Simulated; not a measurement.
Given this structure:

```
CELL_PARAMETERS angstrom
4.01488 0.00000 0.00000
-2.00744 3.47698 0.00000
0.00000 0.00000 9.28155
ATOMIC_POSITIONS crystal
Si 0.66667 0.33333 0.70615
Si 0.66667 0.33333 0.96052
Si 0.33333 0.66667 0.03948
Si 0.33333 0.66667 0.29385
Si 0.00000 0.00000 0.37282
Si 0.00000 0.00000 0.62718
```

Say what kind of structure these coordinates give.

Answer. The element is silicon. It belongs to space group R-3m (No. 166) and has a rhombohedral (trigonal R) lattice. The cell holds six atoms. The Si atoms are each bonded to four Si in a tetrahedral arrangement at 2.36 to 2.43 Å. The bonds build a three-dimensional framework.

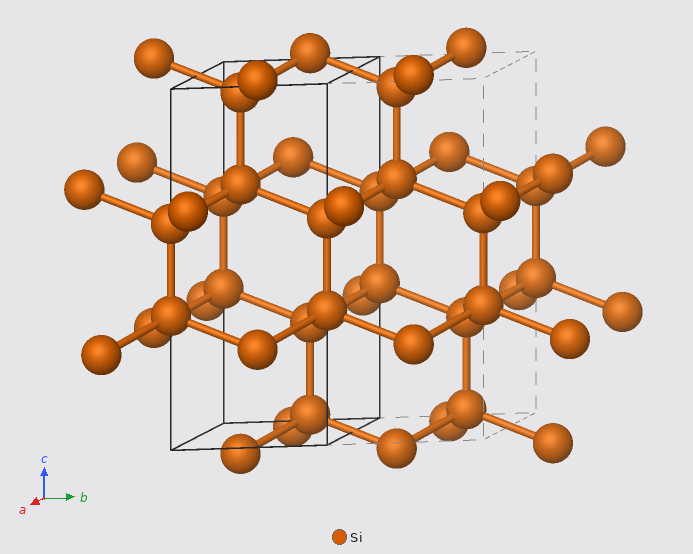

The image is a ball-and-stick drawing of a crystal, viewed slightly off an axis. A 1×2×1 array of cells is drawn; the conventional unit cell has the solid edges. Atoms outside the box are added where they are bonded to one inside. Colours: silicon orange.

The cell started as a structure as deposited in the Crystallography Open Database. The cell was then strained or its atoms displaced on purpose. It was run through an electronic-structure code as a DFT input.

At this level of theory the cell isn't at rest (stretched, at -6 GPa), so its distances can differ from those at equilibrium, the more so the softer the solid.

The r2SCAN single point behind this (2 atoms in its input) took 6.1 s on one thread (processor not recorded). The program was a development build.
